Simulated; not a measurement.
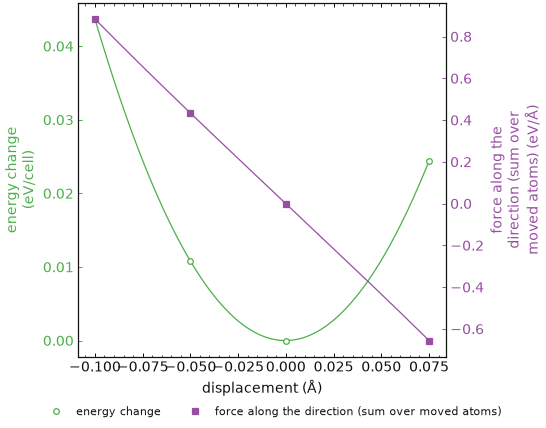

The plot gives the computed energy change and force along the direction (sum over moved atoms) against displacement for NbH, space group I4/mmm (No. 139).

The given structure:
```xyz
2
Lattice="-1.6070 1.6070 1.9843 1.6070 -1.6070 1.9843 1.6070 1.6070 -1.9843" Properties=species:S:1:pos:R:3 pbc="T T T"
Nb    0.0000    0.0000    0.0000
H     0.0000    0.0000    1.9843
```

Method: all atoms of one element of a crystal moved along a line, all else fixed, by plane-wave density functional theory with PAW datasets, free energies less that of the undisturbed cell; scalar-relativistic. Level: LDA, no spin polarisation.

wave cutoff 420 eV; k mesh 20×20×20; occupations Gaussian; smearing width 0.15 eV; k shift (0, 0, 0) (mesh steps); start as given; moved element H; direction (0, 0, 1) (Cartesian unit vector).

Is the given structure stable along this path?

Answer. Yes: the energy rises on both sides of the starting structure, which is therefore a minimum along this path.

What does the force along the direction (sum over moved atoms) do across the range?

Answer. It falls from 0.88 eV/Å at displacement −0.100 Å to −0.66 eV/Å at 0.075 Å, and changes sign near 0.000 Å.

Keep in mind: reference crystal is not relaxed.

The computed values:

```tsv
displacement (Å)	energy change (eV/cell)	force along the direction (sum over moved atoms) (eV/Å)
-0.100	0.0437	0.88
-0.050	0.0108	0.43
0.000	0.0000	0.00
0.075	0.0244	-0.66
```

Cost: 4 of the runs behind this (LDA single point; inputs of 2 atoms) took 7.7 to 12 s of wall time each, on one thread (processor not recorded). The program was a development build.
